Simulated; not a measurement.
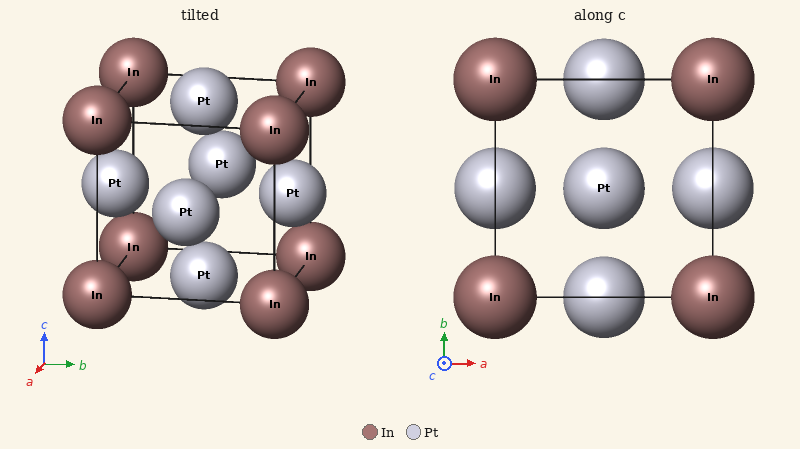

Shown here is a spheres-only view of the crystal, taken slightly off an axis and along the c axis. Atoms at the boundary of the conventional unit cell (the box) are drawn once for each face, edge or corner they touch. Cell: a = 4.05 Å, b = 4.05 Å, c = 4.05 Å, α = 90.00°, β = 90.00°, γ = 90.00°.

The structure comes from a structure as deposited in the Crystallography Open Database. Earlier steps of the study may have refined or changed the cell and positions. A calculation with the program used it as input.

What can be read from this drawing?

Chemical formula InPt3. Space group Pm-3m (No. 221), lattice primitive cubic. This arrangement goes by the name Cu₃Au (L1₂) type. It has 4 atoms to the cell (1 In, 3 Pt). Each In atom has twelve Pt in a cuboctahedral arrangement at about 2.9 Å around it. The neighbours of Pt are eight Pt and four In in a cuboctahedral arrangement (about 2.9 Å to Pt, 2.9 Å to In).

The numbers come from an electronic-structure code, DFT PBE, scalar-relativistic, plane waves, PAW, using 420 eV cutoff, a 10×10×10 grid in reciprocal space, Gaussian smearing of 0.1 eV, no spin polarisation.

Is it conducting or gapped at this level?

A metal: bands cross the Fermi level.

What does a Bader analysis give?

In +1.06 e; Pt -0.35 e.

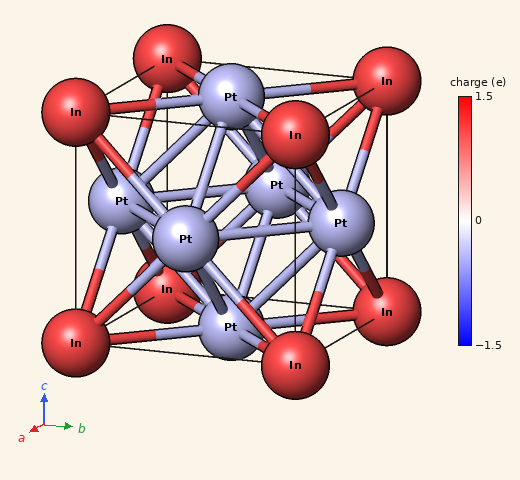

The atoms coloured by those charges. The run's cell of 4 atoms is drawn.

Do the forces and the stress vanish for this geometry?

Yes. All forces vanish to within 0.01 eV/Å. The pressure is 0.0 GPa, close to zero.

Timing: the PBE single point behind this (4 atoms in its input) took 30 s of wall time on one thread of Intel Xeon 6975P-C (Granite Rapids). The command was `dft run input.yaml --threads 1 --pin off --max-ram 2560MiB --backend cpu --events-out ev --progress --plain --runs-dir out`. The host was shared, so the time is rough. The program was a development build.
